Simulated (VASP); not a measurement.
# Molecular dynamics of MgO (part 5 of 5)

The same run, continued: MgO (Fm-3m, 16 atoms in the cell); Kohn-Sham DFT of a periodic cell, PBE, VASP PAW PBE potentials, recommended, no spin polarisation (VASP 6.6.1); cutoff 520 eV, 2×2×2 k-mesh, fermi-dirac of 0.05 eV. The structure derives from an entry of the Crystallography Open Database. It belongs to a series of runs on one base structure; here: dynamics from the start.

Geometry of the input (Å; fractional positions):
```
0.0000  3.9370  3.9370
3.9370  0.0000  3.9370
3.9370  3.9370  0.0000
Mg 0.0000  0.0000  0.0000
Mg 0.0000  -0.0000  0.5000
Mg 0.0000  0.5000  -0.0000
Mg 0.0000  0.5000  0.5000
Mg 0.5000  0.0000  -0.0000
Mg 0.5000  -0.0000  0.5000
Mg 0.5000  0.5000  -0.0000
Mg 0.5000  0.5000  0.5000
O  0.2500  0.2500  0.2500
O  0.2500  0.2500  0.7500
O  0.2500  0.7500  0.2500
O  0.2500  0.7500  0.7500
O  0.7500  0.2500  0.2500
O  0.7500  0.2500  0.7500
O  0.7500  0.7500  0.2500
O  0.7500  0.7500  0.7500
```

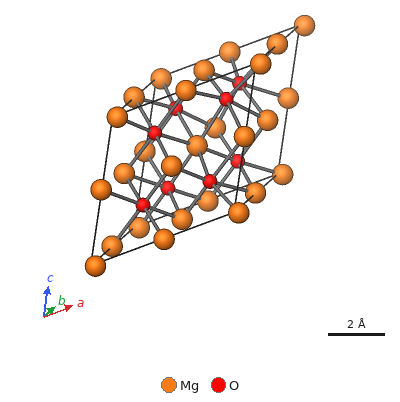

Fig. 1: The geometry at step 20 of the log (ball-and-stick view of the cell of the calculation, seen slightly off an axis).

Parts of OUTCAR, continued
```
 k-point     7 :       0.0000    0.5000    0.5000
  band No.  band energies     occupation
      1     -12.7629      2.00000
      2     -12.5171      2.00000
      3     -11.9044      2.00000
      4     -11.8296      2.00000
      5     -11.6707      2.00000
      6     -11.4888      2.00000
      7     -11.1269      2.00000
      8     -10.9082      2.00000
      9       0.4720      2.00000
     10       0.5951      2.00000
     11       0.7290      2.00000
     12       0.8298      2.00000
     13       1.1170      2.00000
     14       1.2294      2.00000
     15       1.3367      2.00000
     16       1.4330      2.00000
     17       1.6957      2.00000
     18       1.8514      2.00000
     19       2.3046      2.00000
     20       2.3759      2.00000
     21       2.5020      2.00000
     22       2.7641      2.00000
     23       2.8116      2.00000
     24       3.1788      2.00000
     25       3.6028      2.00000
     26       3.7246      2.00000
     27       4.0073      2.00000
     28       4.0853      2.00000
     29       4.2530      2.00000
     30       4.3682      2.00000
     31       4.4906      2.00000
     32       4.6850      2.00000
     33      12.9485      0.00000
     34      14.1219      0.00000
     35      14.5779      0.00000
     36      15.3570      0.00000
     37      15.7516      0.00000
     38      16.2676      0.00000
     39      16.4249      0.00000
     40      16.4618      0.00000
     41      16.8965      0.00000
     42      17.0221      0.00000
     43      17.6209      0.00000
     44      17.9573      0.00000

 k-point     8 :       0.5000    0.0000    0.5000
  band No.  band energies     occupation
      1     -12.7503      2.00000
      2     -12.5544      2.00000
      3     -11.9257      2.00000
      4     -11.7881      2.00000
      5     -11.6039      2.00000
      6     -11.5096      2.00000
      7     -11.1672      2.00000
      8     -10.9096      2.00000
      9       0.5237      2.00000
     10       0.5595      2.00000
     11       0.7176      2.00000
     12       0.7709      2.00000
     13       1.0593      2.00000
     14       1.1751      2.00000
     15       1.3419      2.00000
     16       1.5704      2.00000
     17       1.7141      2.00000
     18       1.8645      2.00000
     19       2.1898      2.00000
     20       2.3846      2.00000
     21       2.6512      2.00000
     22       2.7113      2.00000
     23       2.8023      2.00000
     24       3.1971      2.00000
     25       3.6509      2.00000
     26       3.8874      2.00000
     27       4.0327      2.00000
     28       4.0582      2.00000
     29       4.1116      2.00000
     30       4.3383      2.00000
     31       4.4501      2.00000
     32       4.6856      2.00000
     33      13.0490      0.00000
     34      14.0660      0.00000
     35      14.9603      0.00000
     36      14.9942      0.00000
     37      15.5039      0.00000
     38      16.0274      0.00000
     39      16.3540      0.00000
     40      16.6125      0.00000
     41      17.0761      0.00000
     42      17.2232      0.00000
     43      17.4972      0.00000
     44      17.7549      0.00000
 [bands above 44 left out]

------------------------ aborting loop because EDIFF is reached ----------------------------------------

  FORCE on cell =-STRESS in cart. coord.  units (eV):
  Direction    XX          YY          ZZ          XY          YZ          ZX
  --------------------------------------------------------------------------------------
  -------------------------------------------------------------------------------------
  Total       54.1134834     52.3043789     45.7247548     -0.2112411     -0.2917278      0.4353239
  in kB      710.3785408    686.6293946    600.2549188     -2.7730826     -3.8296772      5.7147444
  external PRESSURE =     665.7542848 kB  Pullay stress =       0.0000000 kB

 VOLUME and BASIS-vectors are now :
 -----------------------------------------------------------------------------
  energy-cutoff  :      520.00
  volume of cell :      122.05
      direct lattice vectors                 reciprocal lattice vectors
     0.000000000  3.937000000  3.937000000    -0.127000254  0.127000254  0.127000254
     3.937000000  0.000000000  3.937000000     0.127000254 -0.127000254  0.127000254
     3.937000000  3.937000000  0.000000000     0.127000254  0.127000254 -0.127000254

 POSITION                                       TOTAL-FORCE (eV/Angst)
 -----------------------------------------------------------------------------------
      0.15457      3.84277      3.85363        -2.140470      1.379466      1.508301
      1.96210      2.00721      0.05234        -1.966890      0.337712     -0.233492
      5.88914      7.71977      5.97768         1.179512      4.142783     -0.631502
      3.97798      2.09090      1.96096        -2.431930     -1.350972     -0.367087
      3.97427      5.88918      1.99472        -0.452497     -0.114818     -0.531941
      5.81296      4.03563      5.82217         1.569603     -1.147849      1.318637
      2.03329      1.96025      3.91153         0.064828     -0.501796     -0.575179
      3.85289      3.94957      3.98751         1.567405     -1.131312     -1.032124
      1.96271      1.79636      1.90250        -0.072674      3.274456      3.266850
      4.07937      4.00892      2.00342        -3.733028     -0.772701     -1.485777
      4.06053      2.03398      3.80400        -3.510402     -1.244081      2.725584
      5.85057      3.85851      3.95382         1.382807      2.674542      0.621584
      2.02875      4.13380      3.94255        -2.275477     -5.702092     -1.319921
      3.68732      5.74714      4.03259         6.807797      4.294247     -1.712446
      3.84570      3.95322      5.88850         1.823466     -1.157424      1.065579
      5.83189      5.96515      5.96628         2.185819     -2.975203     -2.613354
 -----------------------------------------------------------------------------------
    total drift:                               -0.002131      0.004958      0.003712

  FREE ENERGIE OF THE ION-ELECTRON SYSTEM (eV)
  ---------------------------------------------------
  free  energy   TOTEN  =       -86.1547630562 eV

  energy  without entropy=      -86.1547630562  energy(sigma->0) =      -86.15476306

  ENERGY OF THE ELECTRON-ION-THERMOSTAT SYSTEM (eV)
  ---------------------------------------------------
% ion-electron   TOTEN  =       -86.154763  see above
  kinetic energy EKIN   =         2.516203
  kin. lattice  EKIN_LAT=         0.000000  (temperature 1297.74 K)
  nose potential ES     =        -5.110580
  nose kinetic   EPS    =         0.354577
  ---------------------------------------------------
  total energy   ETOTAL =       -88.394564 eV
```

CONTCAR
```
MgO
   1.00000000000000
     0.0000000000000000    3.9369999999999998    3.9369999999999998
     3.9369999999999998    0.0000000000000000    3.9369999999999998
     3.9369999999999998    3.9369999999999998    0.0000000000000000
  Mg              O
     8     8
Direct
    -0.0421856184617461    0.0210096519154784    0.0182514038177570
     0.0123770571969507    0.0009172459623801    0.4974564279883451
    -0.0083420568228041    0.5266762837072069   -0.0308315219181391
     0.0093838298934536    0.4887013498211507    0.5217063554549378
     0.4965253426904930    0.0101353614761350   -0.0006696820984768
     0.5136950773009447   -0.0348608360784816    0.5113559747199801
     0.4874891134481436    0.5060410003668447    0.0104152794561152
     0.5186933693692808    0.4941368397935371    0.4844994214905211
     0.2204913142387619    0.2627442009660538    0.2357862813624008
     0.2454875343874597    0.2633821221143896    0.7727807603480685
     0.2257365495714204    0.7404823234965699    0.2908950960792525
     0.2491444512153695    0.7551273616454851    0.7309195085512571
     0.7680456663422668    0.2333631904310944    0.2819404301881895
     0.7737370040636333    0.2505430145184732    0.6860385098280435
     0.7614956533345757    0.7341851646068277    0.2426234420647853
     0.7746433414895946    0.7407940984263491    0.7405082322134505

 -0.89796443E-03  0.14732554E-02 -0.35339652E-02
  0.89441377E-02 -0.67070595E-02 -0.31395780E-04
  0.63760946E-02  0.57041447E-02  0.30062276E-03
  0.29593414E-02 -0.55499604E-03 -0.50374417E-02
  0.83686415E-03 -0.17387611E-02 -0.28013857E-02
  0.35830542E-02  0.72699158E-02  0.54056391E-02
  0.57616003E-02 -0.51719766E-02  0.55655211E-02
  0.20283264E-02 -0.16040869E-02 -0.52314540E-02
 -0.97971064E-02  0.16404689E-01  0.86094632E-02
 -0.13113727E-01 -0.12130235E-01 -0.31382756E-02
 -0.24680201E-01 -0.59519614E-02  0.85027393E-02
 -0.24648259E-02  0.69545098E-02 -0.62519986E-02
 -0.62918707E-02 -0.12473815E-01  0.78810539E-02
  0.12537138E-01  0.14587753E-01 -0.93153444E-02
  0.58860814E-02 -0.13792476E-02 -0.87900592E-02
 -0.70267567E-02 -0.39920019E-02  0.10650459E-01

           1
   1.50000000000000
 -0.10537733E+01  0.45591706E-01  0.43360104E-01 -0.10982492E+01
  0.95759288E+00  0.19884712E-01  0.19034219E-01
  0.93895173E-02  0.38928241E-02  0.49788857E+00
  0.99158721E+00  0.52686156E+00  0.97141250E+00
  0.77547127E-02  0.48841120E+00  0.52312402E+00
  0.49550102E+00  0.10092354E-01  0.99969217E+00
  0.51542720E+00  0.96546659E+00  0.51239369E+00
  0.48646650E+00  0.50918408E+00  0.94673691E-02
  0.51700480E+00  0.49383222E+00  0.48557683E+00
  0.22712287E+00  0.25939285E+00  0.23540492E+00
  0.24507705E+00  0.26259692E+00  0.76856962E+00
  0.23092406E+00  0.73853436E+00  0.28343988E+00
  0.24974783E+00  0.75214197E+00  0.73296580E+00
  0.76836935E+00  0.23604220E+00  0.27686422E+00
  0.77235307E+00  0.24837779E+00  0.69298039E+00
  0.75843710E+00  0.73389470E+00  0.24515651E+00
  0.77725038E+00  0.74224489E+00  0.73638024E+00
  0.00000000E+00  0.00000000E+00  0.00000000E+00
  0.00000000E+00  0.00000000E+00  0.00000000E+00
  0.00000000E+00  0.00000000E+00  0.00000000E+00
  0.00000000E+00  0.00000000E+00  0.00000000E+00
  0.00000000E+00  0.00000000E+00  0.00000000E+00
  0.00000000E+00  0.00000000E+00  0.00000000E+00
  0.00000000E+00  0.00000000E+00  0.00000000E+00
  0.00000000E+00  0.00000000E+00  0.00000000E+00
  0.00000000E+00  0.00000000E+00  0.00000000E+00
  0.00000000E+00  0.00000000E+00  0.00000000E+00
  0.00000000E+00  0.00000000E+00  0.00000000E+00
  0.00000000E+00  0.00000000E+00  0.00000000E+00
  0.00000000E+00  0.00000000E+00  0.00000000E+00
  0.00000000E+00  0.00000000E+00  0.00000000E+00
  0.00000000E+00  0.00000000E+00  0.00000000E+00
  0.00000000E+00  0.00000000E+00  0.00000000E+00
  0.00000000E+00  0.00000000E+00  0.00000000E+00
  0.00000000E+00  0.00000000E+00  0.00000000E+00
  0.00000000E+00  0.00000000E+00  0.00000000E+00
  0.00000000E+00  0.00000000E+00  0.00000000E+00
  0.00000000E+00  0.00000000E+00  0.00000000E+00
  0.00000000E+00  0.00000000E+00  0.00000000E+00
  0.00000000E+00  0.00000000E+00  0.00000000E+00
  0.00000000E+00  0.00000000E+00  0.00000000E+00
  0.00000000E+00  0.00000000E+00  0.00000000E+00
  0.00000000E+00  0.00000000E+00  0.00000000E+00
  0.00000000E+00  0.00000000E+00  0.00000000E+00
  0.00000000E+00  0.00000000E+00  0.00000000E+00
  0.00000000E+00  0.00000000E+00  0.00000000E+00
  0.00000000E+00  0.00000000E+00  0.00000000E+00
  0.00000000E+00  0.00000000E+00  0.00000000E+00
  0.00000000E+00  0.00000000E+00  0.00000000E+00
```

Trajectory as extended XYZ (Å, eV, eV/Å), 7 of the 40 frames kept, from step=0 to step=39
```
16
Lattice="0.0000 3.9370 3.9370 3.9370 0.0000 3.9370 3.9370 3.9370 0.0000" Properties=species:S:1:pos:R:3:forces:R:3 step=0 energy=-90.70901 temperature=1200.0
Mg    0.0000    0.0000    0.0000    0.0000   0.0000   0.0000
Mg    1.9685    1.9685    0.0000    0.0000   0.0000   0.0000
Mg    1.9685    0.0000    1.9685    0.0000   0.0000   0.0000
Mg    3.9370    1.9685    1.9685    0.0000   0.0000   0.0000
Mg    0.0000    1.9685    1.9685    0.0000   0.0000   0.0000
Mg    1.9685    3.9370    1.9685    0.0000   0.0000   0.0000
Mg    1.9685    1.9685    3.9370    0.0000   0.0000   0.0000
Mg    3.9370    3.9370    3.9370    0.0000   0.0000   0.0000
O     1.9685    1.9685    1.9685    0.0000   0.0000   0.0000
O     3.9370    3.9370    1.9685    0.0000   0.0000   0.0000
O     3.9370    1.9685    3.9370    0.0000   0.0000   0.0000
O     5.9055    3.9370    3.9370    0.0000   0.0000   0.0000
O     1.9685    3.9370    3.9370    0.0000   0.0000   0.0000
O     3.9370    5.9055    3.9370    0.0000   0.0000   0.0000
O     3.9370    3.9370    5.9055    0.0000   0.0000   0.0000
O     5.9055    5.9055    5.9055    0.0000   0.0000   0.0000
16
Lattice="0.0000 3.9370 3.9370 3.9370 0.0000 3.9370 3.9370 3.9370 0.0000" Properties=species:S:1:pos:R:3:forces:R:3 step=6 energy=-89.01900 temperature=372.2
Mg    7.8537    4.0164    4.0010    0.1476  -1.6373  -0.5298
Mg    2.0265    5.8669    3.8566   -1.4788   1.4799   2.3405
Mg    1.9868    3.9350    5.8517   -0.3384   0.1952   1.6150
Mg    3.9936    5.8504    5.9199   -2.1306   1.3098  -0.2073
Mg    3.9296    5.8981    1.9904    0.0751   0.3465  -0.1818
Mg    1.9837    3.9409    1.9590   -0.2379  -0.8690   0.1305
Mg    1.9840    1.9422    3.9130   -0.6877   0.7266  -0.2756
Mg    3.9543    3.9618    3.9582   -0.4705  -0.6538   0.0414
O     1.9100    1.9657    1.8235    0.9370   0.5398   2.7986
O     3.9517    3.8552    2.0811   -1.0097   1.3139  -2.1140
O     3.9451    1.9754    3.9642   -1.1817  -0.1060   0.0592
O     5.8353    3.8854    3.8407    1.9194   1.6302   1.6349
O     1.9802    4.0271    4.0406   -0.5874  -2.8935  -2.8573
O     3.8705    5.9193    3.9366    2.5536   0.7002  -0.0391
O     3.9408    3.9877    5.8683    0.2447  -1.4197   1.3649
O     5.8297    5.9124    6.0110    2.2470  -0.6627  -3.7889
16
Lattice="0.0000 3.9370 3.9370 3.9370 0.0000 3.9370 3.9370 3.9370 0.0000" Properties=species:S:1:pos:R:3:forces:R:3 step=13 energy=-89.45904 temperature=907.3
Mg    7.8338    4.0525    4.0645    0.6194  -2.1070  -1.1621
Mg    2.0431    5.8750    3.8419   -1.4015   0.9364   1.3011
Mg    1.9964    3.9395    5.8452   -0.5725  -0.1462   0.9579
Mg    3.9829    5.8322    5.9314   -1.2394   1.4285  -0.1487
Mg    3.9222    5.9032    2.0122    0.0416   0.3064  -0.3960
Mg    1.9926    3.9108    1.9522   -0.6565  -0.2018   0.2422
Mg    1.9749    1.9389    3.8696   -0.6984   0.9902   0.2009
Mg    3.9580    3.9679    3.9884   -0.4167  -0.6333  -0.2767
O     1.8930    1.9909    1.8049    1.2220  -0.5038   2.2785
O     3.9118    3.8305    2.0991    0.0632   1.5450  -1.7317
O     3.8871    1.9805    4.0010    0.2651   0.1829  -0.6808
O     5.8605    3.9161    3.8156    1.1234   0.6958   1.6426
O     1.9603    3.9726    4.0001   -0.1488  -1.0492  -1.8180
O     3.9363    5.9776    3.9355    0.7724  -0.4478   0.2431
O     3.9596    3.9672    5.9040   -0.1928  -0.7813   0.8022
O     5.8673    5.8806    5.9217    1.2126  -0.2138  -1.4562
16
Lattice="0.0000 3.9370 3.9370 3.9370 0.0000 3.9370 3.9370 3.9370 0.0000" Properties=species:S:1:pos:R:3:forces:R:3 step=20 energy=-87.49504 temperature=1410.0
Mg    3.9002    4.0016    0.1637    1.3825   0.0005  -2.4212
Mg    5.9287    5.9414    7.8342   -0.2677  -0.7445  -0.6955
Mg    1.9815    3.9366    5.8912   -0.3236  -0.9779  -0.6544
Mg    3.8966    1.9415    2.0041    1.7440  -0.0928  -0.0849
Mg    3.9151    5.9255    2.0262    0.4934  -0.6761  -0.4404
Mg    1.9715    3.8543    1.9508   -0.6139   2.0883  -0.7304
Mg    1.9293    1.9823    3.8097    1.6805  -0.8158   1.3103
Mg    3.9404    3.9441    4.0226   -0.0843   0.2369  -0.7911
O     1.9631    1.9890    1.9548    0.0004  -1.9948  -2.3747
O     3.8559    3.9157    1.9919    2.4979   0.0679   1.8021
O     3.8202    2.0012    4.0045    3.5946   0.1311  -1.4786
O     5.9889    4.0185    3.9073   -2.4915  -2.5294  -0.4852
O     1.9179    3.8028    3.7885    1.2154   4.6322   3.2917
O     4.0992    6.0331    3.9544   -5.0144  -2.6572   0.5935
O     3.9727    3.8740    6.0249   -1.0476   1.9619  -1.7325
O     6.0238    5.8144    5.6521   -2.7636   1.3705   4.8943
16
Lattice="0.0000 3.9370 3.9370 3.9370 0.0000 3.9370 3.9370 3.9370 0.0000" Properties=species:S:1:pos:R:3:forces:R:3 step=26 energy=-86.35354 temperature=1651.3
Mg    3.9556    3.9259    0.1179    0.5471   1.1700  -1.6350
Mg    5.8493    2.0640    3.9472    1.3283  -1.9188  -1.0249
Mg    5.8856    3.8969    1.9929    0.3787  -0.8982  -0.5868
Mg    3.8485    2.0042    2.0116    3.4838  -0.7076  -0.5008
Mg    3.9235    5.9312    2.0262    0.5483  -0.8898  -0.2513
Mg    5.8587    3.8556    5.8601    0.6305   2.0850  -0.8568
Mg    1.9238    2.0142    3.7865    1.4380  -1.5068   2.4666
Mg    3.9123    3.9218    4.0357   -0.1898   1.4280  -0.7675
O     2.0544    1.8809    2.0286   -2.4384   0.1847  -4.1244
O     3.9183    4.0355    1.9399    1.4575  -1.9201   2.3183
O     3.9282    2.0347    3.9266    1.8374  -0.4054  -0.1747
O     6.0255    4.0170    4.0069   -2.7872  -2.4743  -2.1776
O     1.9294    3.8274    3.6911    1.2951   3.8601   4.8029
O     4.0469    5.9560    4.0103   -3.5786  -1.8679  -0.2320
O     3.9320    3.8549    6.0868   -0.5478   1.7796  -2.9369
O     6.0803    5.8063    5.5687   -3.4037   2.0810   5.6715
16
Lattice="0.0000 3.9370 3.9370 3.9370 0.0000 3.9370 3.9370 3.9370 0.0000" Properties=species:S:1:pos:R:3:forces:R:3 step=32 energy=-86.76279 temperature=2423.8
Mg    0.1098    3.8629    3.9399   -1.4582   1.2093   1.0695
Mg    5.8006    2.0755    3.9790    5.7577  -2.7502  -0.5902
Mg    5.8571    7.7527    5.9605    1.8397   0.9875  -0.3676
Mg    3.8959    2.0637    2.0038    1.2307  -0.9336  -1.0535
Mg    3.9519    5.9108    2.0163   -0.2462   0.1077  -0.2811
Mg    5.8120    3.9303    5.8053    1.3984   0.9548   2.5198
Mg    1.9691    2.0049    3.8338    0.4233  -0.9918   0.8715
Mg    3.8704    3.9356    4.0258    0.5728   0.1840  -0.7176
O     2.0599    1.7489    1.9362   -2.0874   3.6557   1.1647
O     4.0697    4.0951    1.9828   -2.7818  -3.1057  -0.5115
O     4.1439    2.0587    3.8144   -6.8152  -0.8883   1.8990
O     5.9357    3.8971    4.0282    0.2073   1.6595  -2.1946
O     2.0064    4.0509    3.7958   -0.9230  -2.6368   0.6790
O     3.7943    5.7689    4.0692    2.6159   3.2363  -1.9619
O     3.8536    3.9178    6.0214    1.4103  -0.6331  -1.4398
O     5.9808    5.8971    5.7442   -1.1455  -0.0628   0.9082
16
Lattice="0.0000 3.9370 3.9370 3.9370 0.0000 3.9370 3.9370 3.9370 0.0000" Properties=species:S:1:pos:R:3:forces:R:3 step=39 energy=-86.15476 temperature=1297.7
Mg    0.1546    3.8428    3.8536   -2.1405   1.3795   1.5083
Mg    1.9621    2.0072    0.0523   -1.9669   0.3377  -0.2335
Mg    5.8891    7.7198    5.9777    1.1795   4.1428  -0.6315
Mg    3.9780    2.0909    1.9610   -2.4319  -1.3510  -0.3671
Mg    3.9743    5.8892    1.9947   -0.4525  -0.1148  -0.5319
Mg    5.8130    4.0356    5.8222    1.5696  -1.1478   1.3186
Mg    2.0333    1.9603    3.9115    0.0648  -0.5018  -0.5752
Mg    3.8529    3.9496    3.9875    1.5674  -1.1313  -1.0321
O     1.9627    1.7964    1.9025   -0.0727   3.2745   3.2668
O     4.0794    4.0089    2.0034   -3.7330  -0.7727  -1.4858
O     4.0605    2.0340    3.8040   -3.5104  -1.2441   2.7256
O     5.8506    3.8585    3.9538    1.3828   2.6745   0.6216
O     2.0288    4.1338    3.9425   -2.2755  -5.7021  -1.3199
O     3.6873    5.7471    4.0326    6.8078   4.2942  -1.7124
O     3.8457    3.9532    5.8885    1.8235  -1.1574   1.0656
O     5.8319    5.9652    5.9663    2.1858  -2.9752  -2.6134
```

The PBE dynamics run behind this (16 atoms in its input) took 27 min on one MPI rank of Intel Xeon Platinum 8259CL (Skylake/Cascade Lake). Command: `mpirun -np 1 vasp_std > vasp.out`. The host was shared with other jobs.
